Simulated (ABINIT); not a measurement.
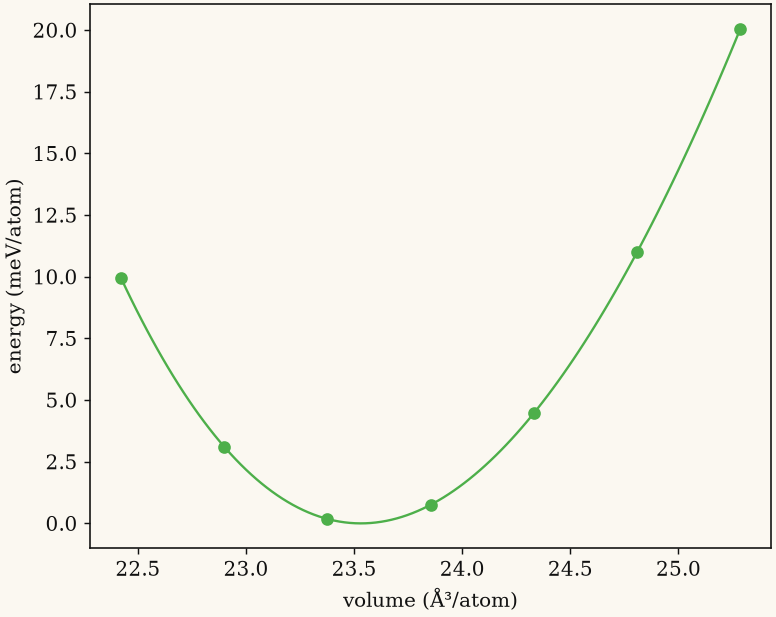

Plotted: energy against volume for LiTiTe₂, space group P-3m1 (No. 164).

Structure:
```xyz
4
Lattice="4.0021 0.0000 0.0000 -2.0011 3.4660 0.0000 0.0000 0.0000 6.8785" Properties=species:S:1:pos:R:3 pbc="T T T"
Te    2.0011    1.1553    5.2371
Te    0.0000    2.3106    1.6415
Ti    0.0000    0.0000    0.0000
Li    0.0000    0.0000    3.4393
```

Computed with ABINIT 10.8.3: plane-wave DFT, no spin polarisation; energies at scaled volumes of the given cell, shape and fractions fixed, counted from the fit's minimum, third-order Birch-Murnaghan fit. Level: PBE.

- k mesh: 8×8×4
- occupations: Fermi–Dirac
- smearing width: 0.05 eV
- potentials: JTH PAW PBE v2.0
- wave cutoff: 408.2 eV
- program settings: ecut fine grid 816.342 eV

From this curve and the settings, what does the calculation give for the pressure at the same points?

The pressure falls from 2.98 GPa at volume 22.42 Å³/atom to −3.44 GPa at 25.28 Å³/atom, and changes sign near 23.54 Å³/atom.

```json
{"volume (Å³/atom)": "22.42", "pressure (GPa)": "2.98"}
{"volume (Å³/atom)": "22.90", "pressure (GPa)": "1.60"}
{"volume (Å³/atom)": "23.38", "pressure (GPa)": "0.37"}
{"volume (Å³/atom)": "23.85", "pressure (GPa)": "-0.74"}
{"volume (Å³/atom)": "24.33", "pressure (GPa)": "-1.74"}
{"volume (Å³/atom)": "24.81", "pressure (GPa)": "-2.63"}
{"volume (Å³/atom)": "25.28", "pressure (GPa)": "-3.44"}
```

Caveats: pressures at fixed basis lie under the slope of the energies; the atomic fractions, and in a volume scan the shape, are frozen while scaling, which makes layered, chain and framework solids too stiff.

Cost: the PBE equation of state behind this (4 atoms in its input) took 5.2 min on one thread of Arm Neoverse V1. The command was `abinit run.abi > log 2>&1`. The host was shared with other jobs.
